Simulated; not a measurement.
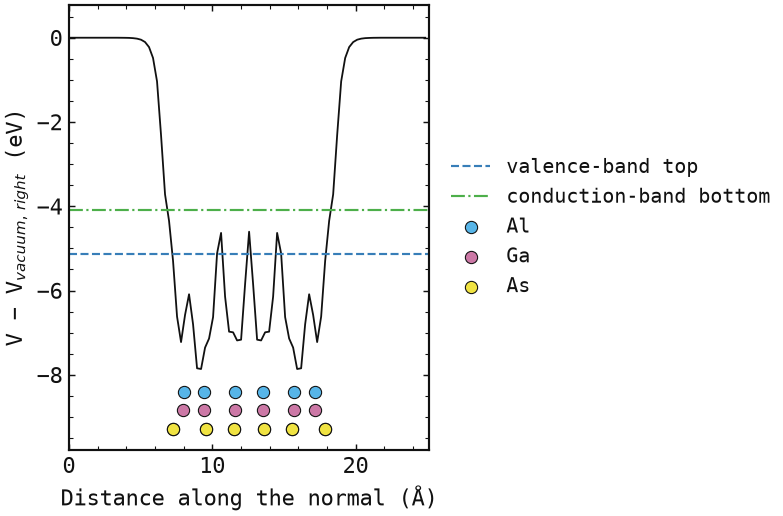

Describe the figure.

Plane-averaged electrostatic potential energy of an electron across the slab; circles at the bottom mark the heights of the atoms (positions after relaxation). System: a (110) slab cut from AlGaAs₂ (R3m), ended by AlGaAs₂ planes, 24 atoms in the cell. Computed with an electronic-structure code: DFT PBE, scalar-relativistic, plane waves, PAW, no spin polarisation, 4×4×1 k mesh.

From the vacuum level at the right face the ionisation potential is 5.13 eV and the electron affinity 4.09 eV; the left face gives the same. The slab's gap, their difference before rounding, is 1.04 eV. The two vacuum levels agree, so the slab has no net dipole along its normal. The outermost atoms are 10.6 Å apart, which leaves 14.5 Å of vacuum in a cell 25.1 Å high.

Time and hardware: the PBE relaxation behind this (24 atoms in its input) took 17 min of wall time on 2 threads of Arm Neoverse V2, with a peak memory of 3 GiB. The host was shared, and the program was a development build.
